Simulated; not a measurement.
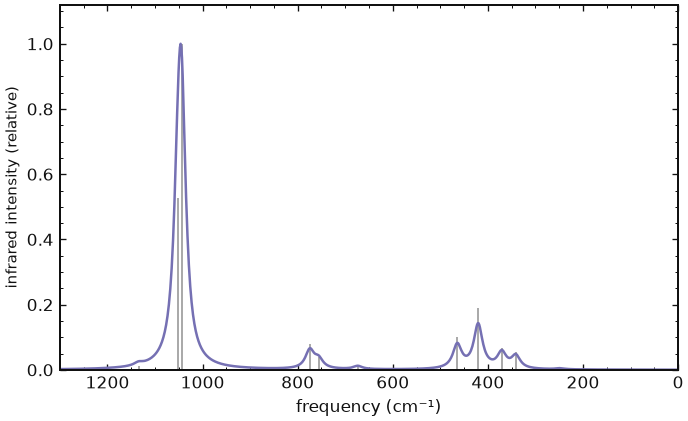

The figure shows the infrared spectrum of the zone-centre phonons. Lines are broadened by Lorentzians of 22 cm⁻¹ full width; the spectrum is scaled to its strongest line. These are zero-field (TO) frequencies; inactive modes don't show.

Calculation: perturbation theory at the zone centre of a relaxed insulator, optical modes (intensities summed over a level), dielectric tensors and Born charges, a negative frequency is imaginary, spin-unpolarised plane waves. Level: PBEsol.

**For which of these solids was it computed?**
A. La₂O₃, P-3m1 (No. 164), 16.0 Å³/atom
B. SiO₂, P3_121 (No. 152), 12.9 Å³/atom
C. K₃P, P6_3/mmc (No. 194), 34.2 Å³/atom

B, SiO₂: strongest line at 1044.1, highest clear line at 1051.5 cm⁻¹. The others give: K₃P, strongest line at 161.4, highest clear line at 161.4 cm⁻¹; La₂O₃, strongest line at 187.5, highest clear line at 437.7 cm⁻¹.

For K₃P, limits of the calculation: response not fully shown to be converged on the k mesh.

Run times: 3 timed runs behind this (PBEsol phonon) needed 79 s to 3.9 min of wall time each, on 2 threads of AMD EPYC 7R13 (Zen 3). The hosts were shared with other jobs. The program was a development build.
